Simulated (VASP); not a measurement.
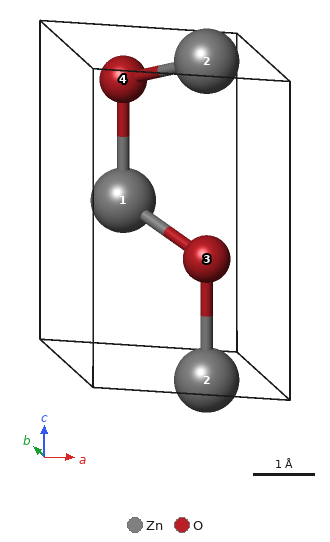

Figure 1. The input geometry (ball-and-stick view of the cell of the calculation, seen slightly off an axis; atoms are numbered from 1 in the order of the input). Near neighbours in the crystal (not all of them lie inside the picture): Zn has 4 O at 2.04 to 2.05 Å; O has 4 Zn at 2.04 to 2.05 Å.

# Geometry relaxation, with input and output: ZnO

System: ZnO (4 atoms in the cell).
Method: Kohn-Sham DFT of a periodic cell, PBE, VASP PAW PBE potentials, recommended, no spin polarisation (VASP 6.6.1).

The structure derives from an entry of the Crystallography Open Database.

OSZICAR:
```
N       E                     dE             d eps       ncg     rms          rms(c)
DAV:   1     0.303992788252E+03    0.30399E+03   -0.20482E+04  1584   0.255E+03
DAV:   2     0.133090287470E+02   -0.29068E+03   -0.28024E+03  1728   0.458E+02
DAV:   3    -0.203331890369E+02   -0.33642E+02   -0.33384E+02  1842   0.162E+02
DAV:   4    -0.210685606023E+02   -0.73537E+00   -0.73454E+00  1722   0.256E+01
DAV:   5    -0.210743586190E+02   -0.57980E-02   -0.57978E-02  1824   0.221E+00    0.131E+01
RMM:   6    -0.178243772983E+02    0.32500E+01   -0.12805E+01  1584   0.221E+01    0.954E+00
RMM:   7    -0.178370601088E+02   -0.12683E-01   -0.16482E+00  1586   0.122E+01    0.370E+00
RMM:   8    -0.178060276798E+02    0.31032E-01   -0.23791E-01  1584   0.367E+00    0.236E+00
RMM:   9    -0.178069730927E+02   -0.94541E-03   -0.86494E-02  1585   0.321E+00    0.397E-01
RMM:  10    -0.178052946505E+02    0.16784E-02   -0.33947E-02  1610   0.104E+00    0.132E-01
RMM:  11    -0.178060317990E+02   -0.73715E-03   -0.63293E-03  1588   0.802E-01    0.113E-01
RMM:  12    -0.178059017695E+02    0.13003E-03   -0.23032E-03  1602   0.364E-01    0.541E-02
RMM:  13    -0.178059473286E+02   -0.45559E-04   -0.65910E-04  1588   0.122E-01    0.470E-02
RMM:  14    -0.178059448558E+02    0.24729E-05   -0.82648E-05  1593   0.548E-02    0.270E-02
RMM:  15    -0.178059397885E+02    0.50672E-05   -0.62002E-05  1584   0.675E-02    0.726E-03
RMM:  16    -0.178059388135E+02    0.97500E-06   -0.81579E-06  1615   0.248E-02    0.244E-03
RMM:  17    -0.178059389169E+02   -0.10336E-06   -0.18426E-06  1166   0.735E-03    0.892E-04
RMM:  18    -0.178059390747E+02   -0.15783E-06   -0.31385E-07  1005   0.448E-03    0.105E-03
RMM:  19    -0.178059390988E+02   -0.24029E-07   -0.92438E-08   949   0.173E-03
   1 F= -.17805939E+02 E0= -.17805939E+02  d E =-.178059E+02
```

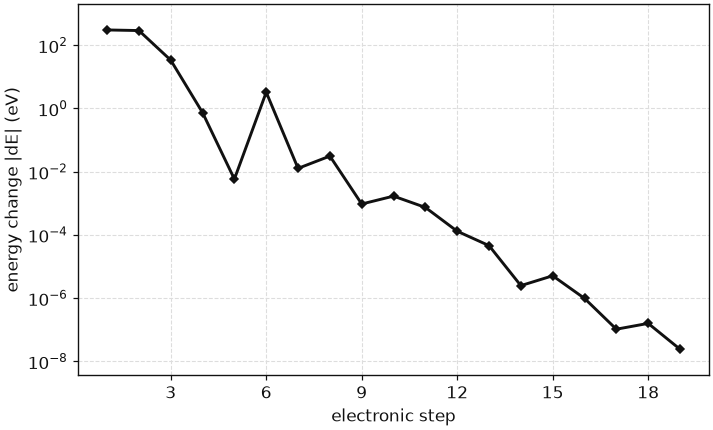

Figure 2. Convergence of the self-consistent field: energy change |dE| against the electronic step. It takes 19 electronic steps. The density is held fixed in the first few steps, and dE rises again when its update begins.

Parts of OUTCAR:
```
SYSTEM = ZnO
   PREC = Accurate
   ENCUT = 600
   EDIFF = 1E-7
   ISMEAR = 0
   LREAL = .FALSE.
   LASPH = .TRUE.
   NELM = 80
   ISIF = 4
   GGA = PE
   IBRION = 2
   NSW = 40
   EDIFFG = -0.01

 ion  position               nearest neighbor table
   1  0.333  0.667  0.500-   3 2.04   3 2.04   3 2.04   4 2.05
   2  0.667  0.333  1.000-   4 2.04   4 2.04   4 2.04   3 2.05
   3  0.667  0.333  0.379-   1 2.04   1 2.04   1 2.04   2 2.05
   4  0.333  0.667  0.879-   2 2.04   2 2.04   2 2.04   1 2.05

  LATTYP: Found a hexagonal cell.
 ALAT       =     3.3509582613
 C/A-ratio  =     1.6127761193

  Lattice vectors:

 A1 = (   3.3509582613,   0.0000000000,   0.0000000000)
 A2 = (  -1.6754791307,   2.9020149813,   0.0000000000)
 A3 = (   0.0000000000,   0.0000000000,   5.4043454605)

Analysis of symmetry for initial positions (statically):
=====================================================================
 Subroutine PRICEL returns:
 Original cell was already a primitive cell.

 Routine SETGRP: Setting up the symmetry group for a
 hexagonal supercell.

 Subroutine GETGRP returns: Found 12 space group operations
 (whereof  6 operations were pure point group operations)
 out of a pool of 24 trial point group operations.

The static configuration has the point symmetry C_3v.
 The point group associated with its full space group is C_6v.

Analysis of symmetry for dynamics (positions and initial velocities):
=====================================================================
 Subroutine PRICEL returns:
 Original cell was already a primitive cell.

 Routine SETGRP: Setting up the symmetry group for a
 hexagonal supercell.

 Subroutine GETGRP returns: Found 12 space group operations
 (whereof  6 operations were pure point group operations)
 out of a pool of 24 trial point group operations.

The dynamic configuration has the point symmetry C_3v.
 The point group associated with its full space group is C_6v.

 Subroutine INISYM returns: Found 12 space group operations
 (whereof  6 operations are pure point group operations),
 and found     1 'primitive' translations

----------------------------------------------------------------------------------------

                                     Primitive cell

  volume of cell :      52.5547

  direct lattice vectors                    reciprocal lattice vectors
     3.350958261  0.000000000  0.000000000     0.298422100  0.172294080  0.000000000
    -1.675479131  2.902014981  0.000000000     0.000000000  0.344588159  0.000000000
     0.000000000  0.000000000  5.404345461     0.000000000  0.000000000  0.185036284

  length of vectors
     3.350958261  3.350958261  5.404345461     0.344588159  0.344588159  0.185036284

  position of ions in fractional coordinates (direct lattice)
     0.333333333  0.666666667  0.499827007
     0.666666667  0.333333333  0.999827007
     0.666666667  0.333333333  0.379182993
     0.333333333  0.666666667  0.879182993

  ion indices of the primitive-cell ions
   primitive index   ion index
                 1           1
                 2           2
                 3           3
                 4           4

----------------------------------------------------------------------------------------

 KPOINTS: regular mesh

Automatic generation of k-mesh.
 Grid dimensions read from file:
 generate k-points for:    9    9    5

 Generating k-lattice:

  Cartesian coordinates                     Fractional coordinates (reciprocal lattice)
     0.033158011  0.019143787  0.000000000     0.111111111  0.000000000  0.000000000
     0.000000000  0.038287573  0.000000000     0.000000000  0.111111111  0.000000000
     0.000000000  0.000000000  0.037007257     0.000000000  0.000000000  0.200000000

  Length of vectors
     0.038287573  0.038287573  0.037007257

  Shift w.r.t. Gamma in fractional coordinates (k-lattice)
     0.000000000  0.000000000  0.000000000

 Subroutine IBZKPT returns following result:
 ===========================================

 Found     36 irreducible k-points:

 Following reciprocal coordinates:
            Coordinates               Weight
  0.000000  0.000000  0.000000      1.000000
  0.111111  0.000000  0.000000      6.000000
  0.222222 -0.000000  0.000000      6.000000
  0.333333 -0.000000  0.000000      6.000000
  0.444444 -0.000000  0.000000      6.000000
  0.111111  0.111111  0.000000      6.000000
  0.222222  0.111111  0.000000     12.000000
  0.333333  0.111111  0.000000     12.000000
  0.444444  0.111111  0.000000      6.000000
  0.222222  0.222222  0.000000      6.000000
  0.333333  0.222222  0.000000     12.000000
  0.333333  0.333333  0.000000      2.000000
  0.000000  0.000000  0.200000      2.000000
  0.111111  0.000000  0.200000     12.000000
  0.222222 -0.000000  0.200000     12.000000
  0.333333 -0.000000  0.200000     12.000000
  0.444444 -0.000000  0.200000     12.000000
  0.111111  0.111111  0.200000     12.000000
  0.222222  0.111111  0.200000     24.000000
  0.333333  0.111111  0.200000     24.000000
  0.444444  0.111111  0.200000     12.000000
  0.222222  0.222222  0.200000     12.000000
  0.333333  0.222222  0.200000     24.000000
  0.333333  0.333333  0.200000      4.000000
 [... further k-points ...]
   k-points           NKPTS =     36   k-points in BZ     NKDIM =     36   number of bands    NBANDS=     22
   number of dos      NEDOS =    301   number of ions     NIONS =      4
   total plane-waves  NPLWV =  37632
   dimension x,y,z NGX =    28 NGY =   28 NGZ =   48
   dimension x,y,z NGXF=    56 NGYF=   56 NGZF=   96
   ions per type =               2   2
   NGX,Y,Z   is equivalent  to a cutoff of  13.89, 13.89, 14.77 a.u.
   NGXF,Y,Z  is equivalent  to a cutoff of  27.78, 27.78, 29.53 a.u.
 SYSTEM =  ZnO
   PREC   = accura    normal or accurate (medium, high low for compatibility)
   ISTART =      0    job   : 0-new  1-cont  2-samecut
   ICHARG =      2    charge: 1-file 2-atom 10-const
   ISPIN  =      1    spin polarized calculation?
   LNONCOLLINEAR =      F non collinear calculations
   LSORBIT =      F    spin-orbit coupling
   LASPH  =      T    aspherical Exc in radial PAW
   ENCUT  =  600.0 eV  44.10 Ry    6.64 a.u.   6.69  6.69 10.79*2*pi/ulx,y,z
   NELM   =     80;   NELMIN=  2; NELMDL= -5     # of ELM steps
   EDIFF  = 0.1E-06   stopping-criterion for ELM
   LREAL  =      F    real-space projection
   EDIFFG = -.1E-01   stopping-criterion for IOM
   NSW    =     40    number of steps for IOM
   IBRION =      2    ionic relax: 0-MD 1-quasi-New 2-CG
   NFREE  =      1    steps in history (QN), initial steepest desc. (CG)
   ISIF   =      4    stress and relaxation
   ISYM   =      2    0-nonsym 1-usesym 2-fastsym
   POTIM  = 0.5000    time-step for ionic-motion
   TEBEG  =    0.0;   TEEND  =   0.0 temperature during run
   PSTRESS=    0.0 pullay stress
   NELECT =      36.0000    total number of electrons
   NUPDOWN=      -1.0000    fix difference up-down
   EMIN   =  10.00;   EMAX   =-10.00  energy-range for DOS
   EFERMI =   0.00;   METHOD = LEGACY
   ISMEAR =     0;   SIGMA  =   0.03  broadening in eV -4-tet -1-fermi 0-gaus
   EFERMI_NEDOS =   21; number of points for ismear=-14 and -15
   IALGO  =     68    algorithm
   IMIX   =      4    mixing-type and parameters
     AMIX     =   0.40;   BMIX     =  1.00
     AMIX_MAG =   1.60;   BMIX_MAG =  1.00
  volume/ion in A,a.u.               =      13.14        88.66
  Fermi-wavevector in a.u.,A,eV,Ry     =   1.443129  2.727118 28.335773  2.082621
  Thomas-Fermi vector in A             =   2.561571
   LORBIT       =      0    0 simple, 1 ext, 2 COOP (PROOUT), +10 PAW based schemes
   GGA     = PE    functional components
   LHFCALC =     F    Hartree Fock is set to
   AEXX    =    0.0000 exact exchange contribution
   IVDW    =     0    specifies the selected vdW correction
   LEPSILON=     F    determine dielectric tensor
   LRPA    =     F    only Hartree local field effects (RPA)
 conjugate gradient relaxation of ions
 non-spin polarized calculation
 RMM-DIIS sequential band-by-band and
 Gauss-broadening in eV      SIGMA  =   0.03
  energy-cutoff  :      600.00
  volume of cell :       52.55
 maximum number of plane-waves:      1792
 NGX is ok and might be reduce to    28
   NGX = 13   NGY = 13   NGZ = 21

 number of electron      35.9999992 magnetization

 Free energy of the ion-electron system (eV)
  ---------------------------------------------------
  ext. energy  EPLUGINS =         0.00000000
  ---------------------------------------------------
  free energy    TOTEN  =       -17.80593910 eV

  energy without entropy =      -17.80593910  energy(sigma->0) =      -17.80593910

 E-fermi :   0.5122     XC(G=0): -10.3933     alpha+bet : -7.1580

 val. band max:        0.3622338066   @ k =   0.0000   0.0000   0.0000
 cond. band min:       0.9950948447   @ k =   0.0000   0.0000   0.0000
 fundamental gap:      0.6328610381
 Fermi energy:         0.5121604042

 k-point     1 :       0.0000    0.0000    0.0000
  band No.  band energies     occupation
      1     -16.9896      2.00000
      2     -16.4095      2.00000
      3      -4.9215      2.00000
      4      -4.9215      2.00000
      5      -4.8865      2.00000
      6      -4.7600      2.00000
      7      -4.7600      2.00000
      8      -4.5732      2.00000
      9      -4.0131      2.00000
     10      -4.0131      2.00000
     11      -3.8462      2.00000
     12      -3.8462      2.00000
     13      -3.5830      2.00000
     14      -0.3214      2.00000
     15      -0.3214      2.00000
     16       0.3026      2.00000
     17       0.3622      2.00000
     18       0.3622      2.00000
     19       0.9951      0.00000
     20       5.2087      0.00000
     21       8.2258      0.00000
     22      12.7521      0.00000

 k-point     2 :       0.1111    0.0000    0.0000
  band No.  band energies     occupation
      1     -16.9347      2.00000
      2     -16.3852      2.00000
      3      -4.9716      2.00000
      4      -4.8885      2.00000
      5      -4.8517      2.00000
      6      -4.7588      2.00000
      7      -4.7128      2.00000
      8      -4.5081      2.00000
      9      -4.0345      2.00000
     10      -4.0155      2.00000
     11      -3.8417      2.00000
     12      -3.7782      2.00000
     13      -3.5912      2.00000
     14      -0.7396      2.00000
     15      -0.4648      2.00000
     16      -0.3474      2.00000
     17       0.2314      2.00000
     18       0.2858      2.00000
     19       1.8597      0.00000
     20       5.6722      0.00000
     21       8.2407      0.00000
     22      11.6519      0.00000

 k-point     3 :       0.2222   -0.0000    0.0000
  band No.  band energies     occupation
      1     -16.7887      2.00000
      2     -16.3271      2.00000
      3      -5.0632      2.00000
      4      -4.8204      2.00000
      5      -4.8120      2.00000
      6      -4.6982      2.00000
      7      -4.5826      2.00000
      8      -4.3406      2.00000
      9      -4.0855      2.00000
     10      -4.0037      2.00000
     11      -3.8321      2.00000
     12      -3.6432      2.00000
     13      -3.5331      2.00000
     14      -1.6812      2.00000
     15      -1.1203      2.00000
     16      -0.8253      2.00000
     17       0.0107      2.00000
     18       0.0829      2.00000
     19       3.0768      0.00000
     20       6.6458      0.00000
     21       8.2710      0.00000
     22      10.0161      0.00000

 k-point     4 :       0.3333   -0.0000    0.0000
  band No.  band energies     occupation
      1     -16.6043      2.00000
      2     -16.2730      2.00000
      3      -5.0995      2.00000
      4      -4.8202      2.00000
      5      -4.7434      2.00000
      6      -4.5390      2.00000
      7      -4.4109      2.00000
      8      -4.2563      2.00000
      9      -4.0603      2.00000
     10      -3.9517      2.00000
     11      -3.8209      2.00000
     12      -3.6419      2.00000
     13      -3.2530      2.00000
     14      -2.5548      2.00000
     15      -1.7988      2.00000
     16      -1.2459      2.00000
     17      -0.3450      2.00000
     18      -0.1623      2.00000
     19       4.3437      0.00000
     20       7.4171      0.00000
     21       8.0947      0.00000
     22       8.8001      0.00000

 k-point     5 :       0.4444   -0.0000    0.0000
  band No.  band energies     occupation
      1     -16.4605      2.00000
      2     -16.2574      2.00000
      3      -5.0571      2.00000
      4      -4.7975      2.00000
      5      -4.7121      2.00000
      6      -4.3700      2.00000
      7      -4.3222      2.00000
      8      -4.2833      2.00000
      9      -3.9779      2.00000
     10      -3.8864      2.00000
     11      -3.8100      2.00000
     12      -3.6857      2.00000
     13      -3.2658      2.00000
     14      -2.8340      2.00000
     15      -2.1528      2.00000
     16      -1.5387      2.00000
     17      -0.7020      2.00000
     18      -0.3314      2.00000
     19       5.4621      0.00000
     20       7.3096      0.00000
     21       7.7592      0.00000
     22       8.2590      0.00000

 [... the levels of 18 k-points are left out ...]

 k-point    24 :       0.3333    0.3333    0.2000
  band No.  band energies     occupation
      1     -16.3023      2.00000
      2     -16.3023      2.00000
      3      -4.8913      2.00000
      4      -4.6715      2.00000
      5      -4.6715      2.00000
      6      -4.3568      2.00000
      7      -4.1894      2.00000
      8      -4.1894      2.00000
      9      -4.0354      2.00000
     10      -3.9675      2.00000
     11      -3.7205      2.00000
     12      -3.7205      2.00000
     13      -3.0394      2.00000
     14      -3.0394      2.00000
     15      -2.7948      2.00000
     16      -1.3222      2.00000
     17      -1.1048      2.00000
     18      -1.1048      2.00000
     19       7.5333      0.00000
     20       7.5334      0.00000
     21       8.0667      0.00000
     22       8.2735      0.00000

 [... further k-points ...]

------------------------ aborting loop because EDIFF is reached ----------------------------------------

  FORCE on cell =-STRESS in cart. coord.  units (eV):
  Direction    XX          YY          ZZ          XY          YZ          ZX
  --------------------------------------------------------------------------------------
  -------------------------------------------------------------------------------------
  Total       -2.1938269     -2.1938269     -2.1512800      0.0000000      0.0000000      0.0000000
  in kB      -66.8807540    -66.8807540    -65.5836757      0.0000000      0.0000000      0.0000000
  external PRESSURE =     -66.4483945 kB  Pullay stress =       0.0000000 kB

 VOLUME and BASIS-vectors are now :
 -----------------------------------------------------------------------------
  energy-cutoff  :      600.00
  volume of cell :       52.55
      direct lattice vectors                 reciprocal lattice vectors
     3.350958261  0.000000000  0.000000000     0.298422100  0.172294080  0.000000000
    -1.675479131  2.902014981  0.000000000     0.000000000  0.344588159  0.000000000
     0.000000000  0.000000000  5.404345461     0.000000000  0.000000000  0.185036284

 POSITION                                       TOTAL-FORCE (eV/Angst)
 -----------------------------------------------------------------------------------
     -0.00000      1.93468      2.70124        -0.000000     -0.000000      0.001351
      1.67548      0.96734      5.40341         0.000000      0.000000      0.001351
      1.67548      0.96734      2.04924        -0.000000     -0.000000     -0.001351
     -0.00000      1.93468      4.75141         0.000000      0.000000     -0.001351
 -----------------------------------------------------------------------------------
    total drift:                                0.000000      0.000000      0.000298

  FREE ENERGIE OF THE ION-ELECTRON SYSTEM (eV)
  ---------------------------------------------------
  free  energy   TOTEN  =       -17.8059390988 eV

  energy  without entropy=      -17.8059390988  energy(sigma->0) =      -17.80593910

 reached required accuracy - stopping structural energy minimisation
```

CONTCAR:
```
ZnO
   1.00000000000000
     3.3509582613000002    0.0000000000000000    0.0000000000000000
    -1.6754791307000001    2.9020149812999998    0.0000000000000000
     0.0000000000000000    0.0000000000000000    5.4043454605000001
  Zn              O
     2     2
Direct
     0.3333333332999970    0.6666666667000030    0.4998270072482143
     0.6666666667000030    0.3333333332999970    0.9998270072482143
     0.6666666667000030    0.3333333332999970    0.3791829927517867
     0.3333333332999970    0.6666666667000030    0.8791829927517867

  0.00000000E+00  0.00000000E+00  0.00000000E+00
  0.00000000E+00  0.00000000E+00  0.00000000E+00
  0.00000000E+00  0.00000000E+00  0.00000000E+00
  0.00000000E+00  0.00000000E+00  0.00000000E+00
```

The run was set up as follows.

INCAR:
```
SYSTEM = ZnO
PREC = Accurate ; ENCUT = 600
EDIFF = 1E-7 ; ISMEAR = 0
SIGMA = 0.03 ; LREAL = .FALSE.
LASPH = .TRUE. ; NELM = 80
ALGO = Fast ; ISIF = 4
LWAVE = .FALSE. ; LCHARG = .FALSE.
GGA = PE ; IBRION = 2
NSW = 40 ; EDIFFG = -0.01
```

KPOINTS:
```
regular mesh
0
G
  9 9 5
  0 0 0
```

POSCAR:
```
ZnO                                     
1.0
    3.3509582613     -0.0000000000      0.0000000000
   -1.6754791307      2.9020149813      0.0000000000
    0.0000000000     -0.0000000000      5.4043454605
  Zn              O             
     2     2
Direct
     0.3333333332999970    0.6666666667000030    0.4998270072482157
     0.6666666667000030    0.3333333332999970    0.9998270072482157
     0.6666666667000030    0.3333333332999970    0.3791829927517852
     0.3333333332999970    0.6666666667000030    0.8791829927517852
```

Command:
```bash
cat potpaw_PBE.64/Zn/POTCAR potpaw_PBE.64/O/POTCAR > POTCAR
mpirun -np 1 vasp_std > vasp.out
```

Summary:

```csv
quantity,value
outcome,converged
space group (tolerance 0.01 Å),P6₃mc (186)
electrons treated,36
free energy,−17.8059 eV
Fermi energy,0.512 eV
gap on the k-point mesh,0.63 eV
pressure,−6.64 GPa
final volume,52.55 Å³
largest force (length of the vector),0.001 eV/Å
hardware,"1 thread of Intel Xeon @ 2.90GHz (Ice Lake), 64 GiB of memory available, shared host"
wall time,49 s
peak memory,0.21 GiB
```

Remarks:

The cell is under a tension of 6.6 GPa at this level, so it is not at its volume of zero pressure.
